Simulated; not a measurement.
**Cr5Te8: a trial structure relaxed**

Aim: relax Cr5Te8 from this start, structure listed in a database for this formula (C2/m, No. 12), and see where it ends.

Computed with an electronic-structure code (DFT PBE, scalar-relativistic, plane waves, PAW, unless a step's input says otherwise).

## (1) The system as given

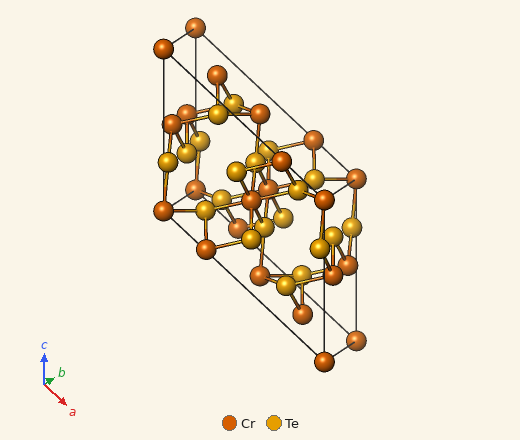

Start, viewed slightly off an axis; chromium orange, tellurium amber. Atoms on the faces are drawn again on the opposite ones. The cell drawn here is the conventional one.

Structure file:

```cif
data_structure
_symmetry_space_group_name_H-M 'P 1'
_symmetry_Int_Tables_number 1
_cell_length_a 7.3510
_cell_length_b 7.3510
_cell_length_c 9.1782
_cell_angle_alpha 124.046
_cell_angle_beta 124.046
_cell_angle_gamma 65.312
_cell_volume 336.55
loop_
_atom_site_label
_atom_site_type_symbol
_atom_site_fract_x
_atom_site_fract_y
_atom_site_fract_z
_atom_site_occupancy
Cr1 Cr 0.73452 0.26548 0.50000 1
Cr2 Cr 0.26548 0.73452 0.50000 1
Cr3 Cr 0.26554 0.26554 0.00983 1
Cr4 Cr 0.73446 0.73446 0.99017 1
Cr5 Cr 0.00000 0.00000 0.00000 1
Te1 Te 0.54580 0.54580 0.33433 1
Te2 Te 0.45420 0.45420 0.66567 1
Te3 Te 0.96653 0.45709 0.16894 1
Te4 Te 0.03347 0.54291 0.83106 1
Te5 Te 0.54291 0.03347 0.83106 1
Te6 Te 0.45709 0.96653 0.16894 1
Te7 Te 0.02757 0.02757 0.32623 1
Te8 Te 0.97243 0.97243 0.67377 1
```

## (2) A first look at the start

input.yaml reads:

```yaml
crystal:
  lattice:
    - [6.1889676293, -3.966515245, 0.0]
    - [6.1889676293, 3.966515245, 0.0]
    - [-6.1032854291, 0.0, 6.8548569073]
  atoms:
    - { symbol: Cr, position: [0.73451854, 0.26548146, 0.5], spin: 3.0 }
    - { symbol: Cr, position: [0.26548146, 0.73451854, 0.5], spin: 3.0 }
    - { symbol: Cr, position: [0.26553752, 0.26553752, 0.00983466], spin: 3.0 }
    - { symbol: Cr, position: [0.73446248, 0.73446248, 0.99016534], spin: 3.0 }
    - { symbol: Cr, position: [0.0, 0.0, 0.0], spin: 3.0 }
    - { symbol: Te, position: [0.54579662, 0.54579662, 0.33432583] }
    - { symbol: Te, position: [0.45420338, 0.45420338, 0.66567417] }
    - { symbol: Te, position: [0.96652839, 0.45709331, 0.16894032] }
    - { symbol: Te, position: [0.03347161, 0.54290669, 0.83105968] }
    - { symbol: Te, position: [0.54290669, 0.03347161, 0.83105968] }
    - { symbol: Te, position: [0.45709331, 0.96652839, 0.16894032] }
    - { symbol: Te, position: [0.0275743, 0.0275743, 0.32623462] }
    - { symbol: Te, position: [0.9724257, 0.9724257, 0.67376538] }
basis:
  ecutwfc: 420
kpoints:
  mp_grid: { grid: [4, 4, 4] }
hamiltonian:
  xc: pbe
scf:
  occupations: { method: gaussian, width: 0.1 }
  lower_state_search: "off"
output:
  forces: true
  stress: true
  eigenvalues: true
  populations: true
magnetization:
  spin_polarized: true
```

On the command line:

```bash
> dft run input.yaml --threads 8 --pin off --max-ram 20480MiB --backend cpu --events-out ev --progress --plain --runs-dir out
```

Output:

```text
[... 48 lines left out ...]
SCF 1 converged in 18 iterations: F = -72731.053699 eV  dr2 = 1.89e-8
SCF converged after 18 iterations
Magnetization: 14.4098 μB (106.2049 up, 91.7951 down)
Absolute magnetization: 18.2748 μB (∫|ρ↑−ρ↓|, with the PAW one-centre terms)
Spin contamination: 1.0250 ħ² per cell (⟨S²⟩ above its minimum at these occupations)
Per-site moments (μB) at R_I (Å): [(2.935913649377308, 1.1100129371716447), (2.935913649377308, 1.1100129371716447), (2.951854675692104, 1.1040462010044936), (2.9518546756921045, 1.1040462010044936), (3.102489764933637, 1.1414903281736888), (-0.16378055527036656, 1.1040462010044936), (-0.16378055527036645, 1.1040462010044936), (-0.15298110034211082, 1.1271103651842087), (-0.15298110034211068, 1.1271103651842087), (-0.1529811003421109, 1.1271103651842087), (-0.15298110034211063, 1.1271103651842087), (-0.1481179918271471, 1.146335026623628), (-0.14811799182714727, 1.146335026623628)]
Free energy (F): -72731.053699 eV
Harris-Foulkes:  -72731.053699 eV  (|F-HF|=4.37e-9)
Internal energy: -72731.029936 eV  (E = F + TS)
E sigma→0 (E₀):  -72731.041817 eV
Entropy (-TS):   -0.023763 eV (-1.828 meV/atom)
Fermi energy:    10.099811 eV
--- Per-component energies (eV) ---
  E_band       = -3229.262341
  E_kinetic    = 3151.387993
  E_local      = -19566.265414  (includes V_loc(G=0)·N_el)
  E_nonlocal   = -2063.591957
  E_hartree    = 10614.389961
  E_xc         = -1684.629787
  E_vxc        = -1713.038106  (∫ρ·V_xc dr)
  E_paw        = -43294.677089  (= ΣΔE_a)
  E_vpaw       = -4266.525508  (= ΣTr[D̂ρ^β])
  E_aug_tail   = 0.000309  (compensation charges beyond the density's cutoff)
  E_ewald      = -19887.643953
  E_smearing   = -0.023763  (= −TS)
  E_closure    = 0.000000  (closes the sum)
  Σ components = -72731.053699   (vs F -72731.053699, Δ=0.00e0)
--- Forces (eV/Å), atoms counted from 1 ---
  atom   1  Cr     0.00000000     0.07703536    -0.00000000
  atom   2  Cr    -0.00000000    -0.07703536     0.00000000
  atom   3  Cr    -0.05456625     0.00000000     0.02915906
  atom   4  Cr     0.05456625     0.00000000    -0.02915906
  atom   5  Cr     0.00000000     0.00000000    -0.00000000
  atom   6  Te    -0.00083688     0.00000000    -0.00019483
  atom   7  Te     0.00083688    -0.00000000     0.00019483
  atom   8  Te     0.01208404     0.00457332     0.00070489
  atom   9  Te    -0.01208404    -0.00457332    -0.00070489
  atom  10  Te    -0.01208404     0.00457332    -0.00070489
  atom  11  Te     0.01208404    -0.00457332     0.00070489
  atom  12  Te    -0.05301380     0.00000000     0.02401795
  atom  13  Te     0.05301380    -0.00000000    -0.02401795
  max |Σ_I F_I| component: 6.94e-18 eV/Å
--- Stress (GPa, compression-positive) ---
       -0.794726      -0.000000      -0.007901
       -0.000000      -0.669910      -0.000000
       -0.007901      -0.000000      -0.550794
  P = ⅓ Tr σ = -0.6718 GPa (-6.718 kbar)
--- Band table (eV; the first three rows and the last of 48) ---
  k-point 0 ↑: bands = ["-62.6630", "-62.5461", "-62.5459", "-62.4974", "-62.4973", "-34.0540", "-34.0530", "-34.0082", "-33.9251", "-33.9248", "-33.9125", "-33.9082", "-33.9081", "-33.9081", "-33.8742", "-33.8734", "-33.8721", "-33.8713", "-33.8585", "-33.8582", "-26.5213", "-26.5200", "-26.5193", "-26.5189", "-26.5119", "-26.5097", "-26.5086", "-26.5084", "-26.5076", "-26.5064", "-26.5062", "-26.5044", "-26.4875", "-26.4866", "-26.4866", "-26.4861", "-26.4858", "-26.4840", "-26.4835", "-26.4821", "-26.4623", "-26.4554", "-26.4501", "-26.4489", "-26.4461", "-26.4451", "-26.4259", "-26.4255", "-26.4212", "-26.4210", "-26.2627", "-26.2621", "-26.2549", "-26.2543", "-26.2472", "-26.2446", "-26.2445", "-26.2445", "-26.2368", "-26.2362", "-2.2787", "-0.7275", "-0.5975", "-0.5799", "-0.4678", "-0.4609", "-0.3324", "-0.3115", "4.4712", "4.8366", "4.8934", "5.0713", "5.4555", "5.6733", "6.5476", "6.9057", "7.0459", "7.2611", "7.4673", "7.4895", "7.5095", "7.5781", "7.6134", "7.6347", "7.8522", "8.0340", "8.0545", "8.2215", "8.4907", "8.5921", "8.6877", "8.7333", "8.7450", "8.7484", "8.9156", "9.0374", "9.0470", "9.0550", "9.1020", "9.1241", "9.1967", "9.2372", "9.3419", "9.7807", "10.4756", "10.5168", "10.5210", "10.6389", "11.0163", "11.3077", "11.5264", "11.5308", "11.8926", "12.0079", "12.2734", "12.4029", "12.6507", "13.8665", "13.9570", "14.0204", "14.2923", "14.4322", "14.9114", "15.0889", "15.2138", "15.7239", "15.7540", "15.8129"]
  k-point 1 ↑: bands = ["-62.6630", "-62.5461", "-62.5459", "-62.4974", "-62.4973", "-34.0540", "-34.0530", "-34.0082", "-33.9251", "-33.9248", "-33.9125", "-33.9082", "-33.9081", "-33.9081", "-33.8743", "-33.8734", "-33.8721", "-33.8713", "-33.8585", "-33.8583", "-26.5212", "-26.5201", "-26.5193", "-26.5188", "-26.5116", "-26.5097", "-26.5086", "-26.5082", "-26.5075", "-26.5065", "-26.5062", "-26.5048", "-26.4876", "-26.4867", "-26.4865", "-26.4860", "-26.4857", "-26.4839", "-26.4836", "-26.4821", "-26.4617", "-26.4560", "-26.4501", "-26.4489", "-26.4462", "-26.4451", "-26.4259", "-26.4255", "-26.4212", "-26.4210", "-26.2627", "-26.2621", "-26.2550", "-26.2543", "-26.2472", "-26.2446", "-26.2445", "-26.2445", "-26.2368", "-26.2362", "-2.1321", "-1.1088", "-0.6593", "-0.5318", "-0.5297", "-0.3844", "-0.3330", "-0.1965", "4.7064", "5.0795", "5.1435", "5.4403", "5.6098", "5.7662", "6.3842", "6.6653", "7.0238", "7.0693", "7.2695", "7.3558", "7.3726", "7.4748", "7.5918", "7.6381", "7.8315", "7.9657", "8.1046", "8.2046", "8.4426", "8.4494", "8.4969", "8.5534", "8.7284", "8.7287", "8.8666", "8.9740", "9.0646", "9.0666", "9.1243", "9.2062", "9.3370", "9.3988", "9.4682", "9.6932", "9.9391", "9.9983", "10.0596", "10.4586", "11.1220", "11.5524", "11.6004", "11.7275", "11.7306", "12.0034", "12.2603", "12.2975", "12.6422", "14.4105", "14.4453", "14.5096", "14.6203", "15.0323", "15.4388", "15.4912", "15.8618", "16.1022", "16.3633", "16.4163"]
  k-point 2 ↑: bands = ["-62.6630", "-62.5461", "-62.5459", "-62.4974", "-62.4973", "-34.0540", "-34.0530", "-34.0082", "-33.9250", "-33.9248", "-33.9125", "-33.9082", "-33.9081", "-33.9081", "-33.8743", "-33.8734", "-33.8721", "-33.8713", "-33.8585", "-33.8583", "-26.5211", "-26.5202", "-26.5194", "-26.5187", "-26.5113", "-26.5098", "-26.5086", "-26.5081", "-26.5073", "-26.5068", "-26.5056", "-26.5054", "-26.4876", "-26.4868", "-26.4864", "-26.4859", "-26.4857", "-26.4839", "-26.4836", "-26.4821", "-26.4610", "-26.4567", "-26.4502", "-26.4489", "-26.4463", "-26.4451", "-26.4258", "-26.4255", "-26.4212", "-26.4211", "-26.2627", "-26.2621", "-26.2550", "-26.2543", "-26.2472", "-26.2446", "-26.2445", "-26.2445", "-26.2368", "-26.2362", "-1.8118", "-1.5836", "-0.6916", "-0.5598", "-0.5130", "-0.3518", "-0.2787", "-0.2012", "5.0329", "5.4645", "5.5929", "5.7059", "5.7694", "5.7909", "6.3905", "6.4588", "6.7726", "6.9040", "6.9277", "7.1714", "7.3920", "7.4130", "7.4141", "7.6186", "7.6719", "7.7503", "8.0577", "8.2077", "8.2376", "8.3195", "8.4768", "8.5642", "8.7028", "8.7089", "8.9497", "8.9941", "9.0679", "9.0940", "9.0972", "9.2944", "9.2973", "9.4177", "9.5667", "9.6753", "9.6923", "9.8256", "9.8705", "10.1624", "10.8054", "11.3627", "11.8670", "11.9073", "11.9145", "11.9853", "12.2647", "12.2659", "12.6305", "14.6135", "14.8857", "15.3897", "15.3953", "15.4529", "15.8929", "15.9063", "16.2327", "16.2495", "16.4329", "16.7902"]
  k-point 23 ↓: bands = ["-59.5014", "-59.5012", "-59.4680", "-59.4344", "-59.4342", "-30.9724", "-30.9721", "-30.9202", "-30.9153", "-30.8888", "-30.8850", "-30.8846", "-30.8840", "-30.8767", "-30.8708", "-30.8492", "-30.8463", "-30.8361", "-30.8310", "-30.8239", "-26.5562", "-26.5543", "-26.5538", "-26.5538", "-26.5475", "-26.5470", "-26.5457", "-26.5450", "-26.5425", "-26.5419", "-26.5409", "-26.5403", "-26.5207", "-26.5198", "-26.5195", "-26.5190", "-26.5188", "-26.5182", "-26.5177", "-26.5158", "-26.4940", "-26.4903", "-26.4841", "-26.4832", "-26.4795", "-26.4784", "-26.4551", "-26.4548", "-26.4518", "-26.4517", "-26.3015", "-26.3009", "-26.2981", "-26.2968", "-26.2861", "-26.2860", "-26.2809", "-26.2790", "-26.2733", "-26.2727", "-1.8674", "-1.3789", "-0.9149", "-0.7573", "-0.6370", "-0.6171", "-0.5676", "-0.4097", "5.1136", "5.1254", "5.4110", "5.6306", "6.3609", "6.7570", "7.1487", "7.2420", "7.4598", "7.6432", "7.6873", "7.8476", "8.1324", "8.1543", "8.2681", "8.3328", "8.3365", "8.4273", "8.4512", "8.4950", "8.6491", "8.8310", "9.7080", "9.8850", "10.6709", "10.9248", "11.0751", "11.4379", "11.4427", "11.5112", "11.6260", "11.9485", "11.9596", "12.0135", "12.0816", "12.1072", "12.1416", "12.1691", "12.1736", "12.5288", "12.5635", "12.8178", "13.0379", "13.1414", "13.3269", "13.4969", "13.4983", "13.6221", "13.9587", "14.6690", "14.6862", "15.2924", "15.2998", "15.4923", "15.5522", "15.5873", "16.1277", "16.2117", "16.4632", "16.4688"]
--- Löwdin populations: 13 sites ---
  site symbol       q [e]    m [muB]
     0     Cr     13.5749     3.2659
     1     Cr     13.5749     3.2659
     2     Cr     13.5772     3.2935
     3     Cr     13.5772     3.2935
     4     Cr     13.5733     3.4072
     5     Te     16.1605    -0.3233
     6     Te     16.1605    -0.3233
     7     Te     16.1468    -0.2785
     8     Te     16.1468    -0.2785
     9     Te     16.1468    -0.2785
    10     Te     16.1468    -0.2785
    11     Te     16.1987    -0.2575
    12     Te     16.1987    -0.2575
  spilling = 0.004126 (of n_electrons = 198.000000)
```

It took 42 s on 8 threads of Intel Xeon Platinum 8488C (Sapphire Rapids), shared host; peak memory 2.7 GiB.

Per atom:

| atom | moment in the atom's sphere (μB) | Löwdin electrons |
| --- | --- | --- |
| Cr1 | 2.94 | 13.57 |
| Cr2 | 2.94 | 13.57 |
| Cr3 | 2.95 | 13.58 |
| Cr4 | 2.95 | 13.58 |
| Cr5 | 3.10 | 13.57 |
| Te6 | -0.16 | 16.16 |
| Te7 | -0.16 | 16.16 |
| Te8 | -0.15 | 16.15 |
| Te9 | -0.15 | 16.15 |
| Te10 | -0.15 | 16.15 |
| Te11 | -0.15 | 16.15 |
| Te12 | -0.15 | 16.20 |
| Te13 | -0.15 | 16.20 |

The Löwdin counts miss 0.82 of the 198 electrons, which the atomic orbitals do not span, so they are no charges.

The probe gives pressure -0.7 GPa, largest force 0.08 eV/Å, gap on this mesh none (metal). By this gap the next run takes a mesh of 6×6×6.

[end of part 1 of 3]
